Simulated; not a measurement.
Consider YHg.

The calculation's input:

```
crystal:
  lattice:
    - [3.682, 0.0, 0.0]
    - [0.0, 3.682, 0.0]
    - [0.0, 0.0, 3.682]
  atoms:
    - { symbol: "Y", position: [0.5, 0.5, 0.5] }
    - { symbol: Hg, position: [0.0, -0.0271591526, -0.0271591526] }
basis:
  ecutwfc: 420
kpoints:
  mp_grid: { grid: [14, 14, 14] }
hamiltonian:
  xc: pbesol
scf:
  occupations: { method: gaussian, width: 0.15 }
output:
  forces: true
  stress: true
  eigenvalues: true
  write_density: true
  write_potential: true
  elf: true
  volumetric_format: npy
```

Launched as:

```sh
dft run input.yaml --threads 1 --pin off --max-ram 2560MiB --backend cpu --events-out ev --progress --plain --runs-dir out
```

Below, planes, directions and counts refer to the conventional cell (a = 3.68 Å, b = 5.21 Å, c = 5.21 Å, α = 90.00°, β = 90.00°, γ = 90.00°).

Space group Amm2; changed on purpose from its base cell (atom 2 (Hg) moved by (-0.100, -0.100) A along y and z); not relaxed (largest force 0.3 eV/Å); computed without spin polarisation.

All numbers below come from an electronic-structure code, DFT PBEsol, scalar-relativistic, plane waves, PAW.

What will maps of the valence pseudo-density and electron localisation function show?

Y–Hg (3.07 Å): the density is about 0.2 e/Å³ at the midpoint; the ELF is about 0.25 at the midpoint (no localised pair shows between them).
Y–Hg (3.31 Å): ρ is about 0.14 e/Å³ halfway; the ELF is about 0.25 at the midpoint: no localised pair shows between them.

Does the calculation make it a metal, or give it a gap?

It has no gap at the Fermi level in this calculation.

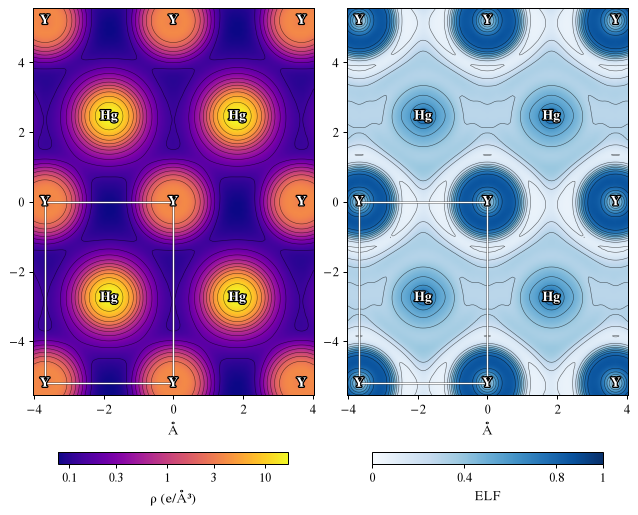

Computed valence pseudo-density and electron localisation function on the (010) plane of the conventional cell, in this order. 

Timing: the PBEsol single point behind this (2 atoms in its input) needed 41 s of wall time on one thread of Arm Neoverse V2, with a peak memory of 0.66 GiB. The host was shared, so the time is rough. The program was a development build.
